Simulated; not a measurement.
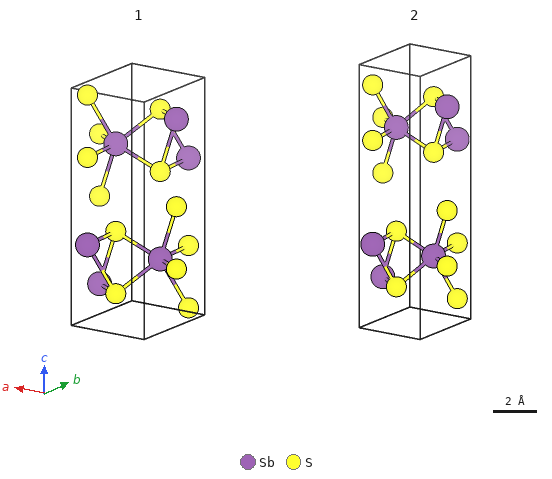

Two geometries of a crystal of SbS2 (a generated structure, set up in P6_3/mmc) (coarse preliminary run), drawn at one scale. One is the start of a relaxation, the other its converged end. The picture is a ball-and-stick view of the cell of the calculation, seen from a free direction.

These are results of DFT PBE, scalar-relativistic, plane waves, PAW, not measurements. (plane-wave cutoff 420 eV; k-point mesh 6 × 6 × 2; occupations gaussian; smearing width 0.1 eV; no spin polarisation; cell and atoms relaxed; force threshold 0.05 eV/Å; at most 60 steps)

Which geometry has the lower energy?

Answer. Structure 1 is the relaxed one. Case: W → Sb on all its sites, cell and atoms relaxed. The largest moves relative to the cell, 0.33 Å, are those of S atoms. Sb stays in place. The drawn cell changes as follows: a = b 3.056 → 3.650 Å (+19.5 %), c 14.256 → 12.861 Å (−9.8 %); the volume changes by +28.7 %. Some distances before and after: S–Sb 2.320 → 2.700 Å. Bond angles that change, for instance: S–Sb–S 81.0° → 77.4°, S–Sb–S 82.4° → 85.1°, Sb–S–Sb 82.4° → 85.1°. The space group stays P6_3/mmc (No. 194). After 9 accepted moves (11 points after the start) the energy has fallen by 1401 meV per atom. Largest force component: 7.4 eV/Å at the start, 0.0077 eV/Å at the end. Pressure: 58.79 GPa at the start and 0.17 GPa at the end. At 2 points the geometry stayed and the basis and grid were re-selected for the new cell (energy shift of 12.1 meV per atom at most each time). Cost: 100 s on 1 thread of AMD EPYC (Zen 3), with other jobs on the host, peak memory 0.43 GiB.

Limits of the set-up: without a dispersion correction the spacing of layers or molecules that only dispersion holds together is unreliable.
